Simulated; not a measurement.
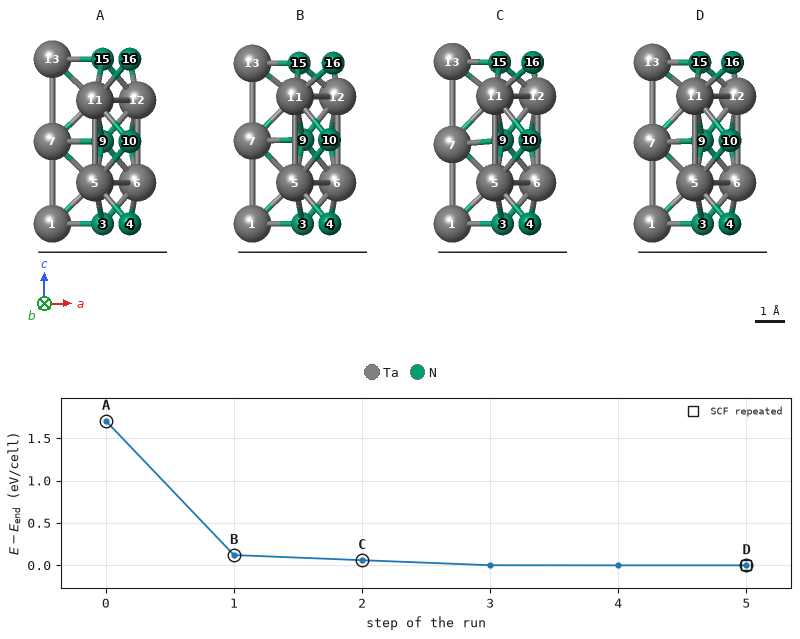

Frames of a constrained relaxation of a slab of composition Ta$_{7}$N$_{9}$ (cut from the P-62m phase), marked on the history of the run. Style: ball-and-stick. Shown: the 1 × 2 repeat of the cell, outlined in the plane, without the vacuum (origin shifted), along the b axis.

Case: clean slab, lower half held. The slab is the (0 0 1) face of TaN. 6 atoms are held fixed.

Level of theory: DFT PBEsol, scalar-relativistic, plane waves, PAW.

Input file:
```yaml
crystal:
  lattice:
    - [5.1789208721, 0.0, 0.0]
    - [-2.5894604361, 4.4850770395, 0.0]
    - [0.0, 0.0, 22.7919945411]
  atoms:
    - { symbol: Ta, position: [0.0, 0.0, 0.3729379623] }
    - { symbol: "N", position: [0.0, 0.3933709415, 0.3729379623] }
    - { symbol: "N", position: [0.3933709415, 0.0, 0.3729379623] }
    - { symbol: "N", position: [0.6066290585, 0.6066290585, 0.3729379623] }
    - { symbol: Ta, position: [0.3333333333, 0.6666666667, 0.4364689811] }
    - { symbol: Ta, position: [0.6666666667, 0.3333333333, 0.4364689811] }
    - { symbol: Ta, position: [0.0, 0.0, 0.5] }
    - { symbol: "N", position: [0.0, 0.3933709415, 0.5] }
    - { symbol: "N", position: [0.3933709415, 0.0, 0.5] }
    - { symbol: "N", position: [0.6066290585, 0.6066290585, 0.5] }
    - { symbol: Ta, position: [0.3333333333, 0.6666666667, 0.5635310189] }
    - { symbol: Ta, position: [0.6666666667, 0.3333333333, 0.5635310189] }
    - { symbol: Ta, position: [0.0, 0.0, 0.6270620377] }
    - { symbol: "N", position: [0.0, 0.3933709415, 0.6270620377] }
    - { symbol: "N", position: [0.3933709415, 0.0, 0.6270620377] }
    - { symbol: "N", position: [0.6066290585, 0.6066290585, 0.6270620377] }
basis:
  ecutwfc: 420
kpoints:
  mp_grid: { grid: [6, 6, 1] }
hamiltonian:
  xc: pbesol
scf:
  occupations: { method: gaussian, width: 0.1 }
output:
  forces: true
  eigenvalues: true
  write_density: true
  write_potential: true
  elf: true
  volumetric_format: npy
relax:
  adjacent_minimum: "off"
  f_tol: 0.03
  max_steps: 70
  constraints: [{ sites: [0, 1, 2, 3, 4, 5] }]
efield:
  axis: 3
  dipole_correction: true
  ramp_width: 0.04
```

Run as
```bash
dft run input.yaml --threads 2 --pin off --max-ram 5120MiB --backend cpu --events-out ev --progress --plain --runs-dir out
```

### What happens along the run?

The largest moves, 0.16 Å, are those of N14, N15 and N16. N15 goes at 44° to the normal (−c side). By element the largest moves are N 0.16 Å, Ta 0.15 Å. The cell stays as it was. Some distances before and after: Ta5–Ta11 2.896 → 3.042 Å, Ta11–N14 2.153 → 2.021 Å, Ta13–N14 2.037 → 1.926 Å, Ta11–Ta13 3.322 → 3.217 Å. Among the angles between lasting bonds that change: Ta11–N14–Ta12 87.9° → 95.4°, Ta11–N14–Ta13 104.9° → 109.2°, Ta11–N9–Ta12 87.9° → 84.1°. Over 4 accepted moves (5 points after the start) the energy falls by 1.706 eV per cell of the calculation. The largest force component left free by the constraints goes from 5.1 to 0.023 eV/Å. 1 step only repeated the SCF at the same geometry. The run took 2.2 min on 2 threads of Intel(R) Xeon(R) Processor @ 2.70GHz (shared host), peak memory 0.96 GiB. From step 0 to 1: N atoms move most (0.20 Å), energy −1.584 eV per cell of the calculation. From step 1 to 2: Ta7 moves most (0.13 Å), energy −60.8 meV per cell of the calculation. From step 2 to 5: Ta7 moves most (0.07 Å), energy −60.8 meV per cell of the calculation.
